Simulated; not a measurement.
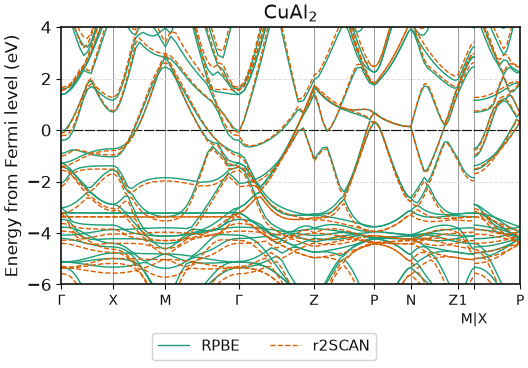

Band structures of CuAl2, space group I4/mcm, 6 atoms in the primitive cell (a = 6.067 Å, c = 4.877 Å (tetragonal axes)), by two methods on the same cell. Each is counted from its own Fermi level.

### What changes from one method to the other?

Both give a metal. Levels within 1 eV of the Fermi level in either run differ by 0.05 eV on average and by 0.18 eV at most (at Γ). Filled levels 1 to 5 eV under it lie 0.17 eV deeper on average in r2SCAN than in RPBE.

Settings. RPBE: built-in PAW, no spin polarisation, no spin-orbit coupling, 7×7×7 k mesh, 420 eV cutoff, Fermi-Dirac smearing of 0.05 eV. r2SCAN: built-in PAW, no spin polarisation, no spin-orbit coupling, 7×7×7 k mesh, 500 eV cutoff, Fermi-Dirac smearing of 0.05 eV.

In reduced coordinates of the cell that was run, X is (0, 0, 0.5), M is (−0.5, 0.5, 0.5), Z is (0.412, 0.412, −0.412), P is (0.25, 0.25, 0.25), N is (0, 0.5, 0) and Z1 is (−0.412, 0.588, 0.412). Bands are joined in order of energy. The cell is at 2 GPa in RPBE and −4 GPa in r2SCAN. The PAW data sets were made with another functional.

Wall times with 6 atoms in the input: RPBE band structure, 11 s; r2SCAN band structure, 22 s. They ran on 2 threads of Arm Neoverse V1. Launch command: `dft run input.yaml --threads 2 --pin off --max-ram 5632MiB --backend cpu --events-out ev --progress --plain --runs-dir out`. Each time covers all that its run computed. The hosts were shared, and the program was a development build.
